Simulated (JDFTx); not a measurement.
# Energy of I along an even scaling of the cell

System: I (Fmmm, 1 atom in the cell).
Method: Kohn-Sham DFT of a periodic cell, PBE, PseudoDojo-SR-PBE-0.5-standard, no spin polarisation (JDFTx 1.7.0 (patched build)).

The 7 runs differ only in the geometry, by an even scaling of the cell at fixed fractional positions. The structure derives from a Materials Project entry.

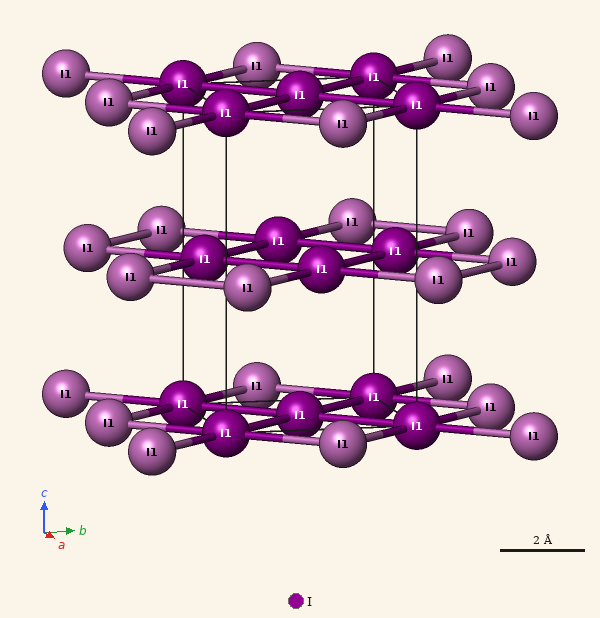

Figure 1. The structure of run 4 (ball-and-stick view of the cell 4 times as large as that of the calculation, set on its symmetry axes, seen slightly off an axis; neighbours outside the cell are drawn fainter; atoms are numbered from 1 in the order of the input).

### Input of run 4
```
lattice \
    0.0000000000     4.1427435300     4.1427435300 \
    4.4703369572     0.0000000000     4.4703369572 \
    7.3885270413     7.3885270413     0.0000000000
coords-type Lattice
ion I      0.0000000000     0.0000000000     0.0000000000 1

ion-species pseudo/I.upf
elec-cutoff 35
elec-ex-corr gga-PBE
kpoint-folding 9 9 9
elec-smearing Fermi 0.0018374661
elec-n-bands 9
electronic-SCF nIterations 100 energyDiffThreshold 1e-09
electronic-minimize nIterations 30 energyDiffThreshold 1e-7
forces-output-coords Cartesian

dump-name run.$VAR
dump End Ecomponents EigStats BandEigs Kpoints Forces Stress ElecDensity Dtot KEdensity
```

Command:
```bash
jdftx -c 1 -i I.in -o I.out
```

Lattice vectors (Å) and fractional positions of run 4:
```
   0.000000    2.365600    3.909840
   2.192245    0.000000    3.909840
   2.192245    2.365600    0.000000
I   0.000000  0.000000  0.000000
```

Run 3 differs from it as follows:
```diff
-    0.0000000000     4.1427435300     4.1427435300 \
-    4.4703369572     0.0000000000     4.4703369572 \
-    7.3885270413     7.3885270413     0.0000000000
+    0.0000000000     4.1149390445     4.1149390445 \
+    4.4403337918     0.0000000000     4.4403337918 \
+    7.3389381173     7.3389381173     0.0000000000
```

### Results, with one run withheld

```tsv
run	volume per atom (Å³)	free energy per atom, from the lowest run given (meV)	pressure (GPa)
1	38.120	19.99	2.25
2	38.931	10.33	1.55
3	39.742	?	?
4	40.553	0.70	0.37
5	41.364	0.00	−0.11
6	42.175	1.62	−0.54
7	42.986	5.29	−0.92
```

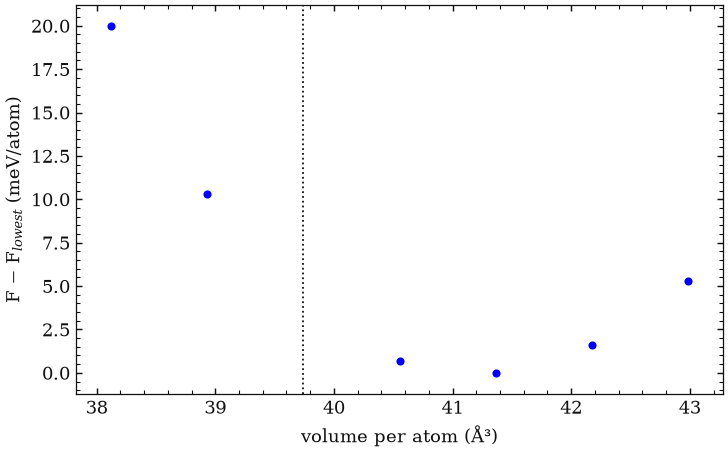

Figure 2. Free energy per atom of the runs given; the dotted line marks run 3.

Fit the runs given and predict run 3.

A cubic polynomial in V^(−2/3) (the Birch–Murnaghan form), fitted to the 6 runs given, misses them by under 0.01 meV per atom. With x = V^(−2/3) − 0.08462 Å⁻², it reads F = 0.53815 + 1536.4 x + 1.0002e+06 x² + 7.4325e+06 x³ (meV per atom). At run 3 it gives 4.03 meV per atom, and the run itself gives 4.02. The slope of the fit gives a pressure −dF/dV of 0.94 GPa there, and the run prints 0.92 GPa. The fit has its minimum at 41.189 Å³ per atom, where V d²F/dV² gives 23.9 GPa. Cell shape and fractional positions are held, so this is the stiffness under even scaling; the relaxed bulk modulus wasn't computed and can be far lower in a crystal of layers, chains or molecules like this one.

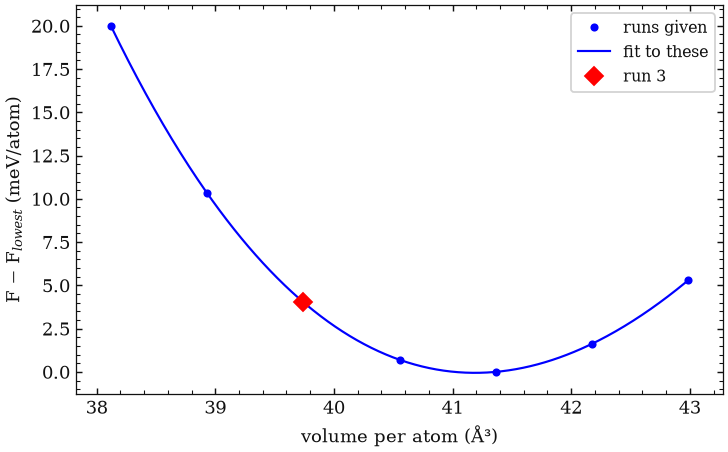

Figure 3. The fit and the withheld run.

### Some lines of the output (run 3)
```
[...]
unit cell volume = 268.19
     Etot =      -11.6192423622146030
        F =      -11.6194206413428933
	HOMO-LUMO gap: +0.001428
	Optical gap  : +0.006990 at state 25 ( [ +0.111111 +0.000000 +0.111111 ] spin 0 )
```

Notes: The cell holds an odd number of electrons but the run has no spin polarisation.

Cost: 7 timed runs behind this (PBE equation of state) took 5.5 to 5.9 min of wall time each (median 5.7 min), on one thread of Arm Neoverse V1. The hosts were shared with other jobs, which can slow a run.
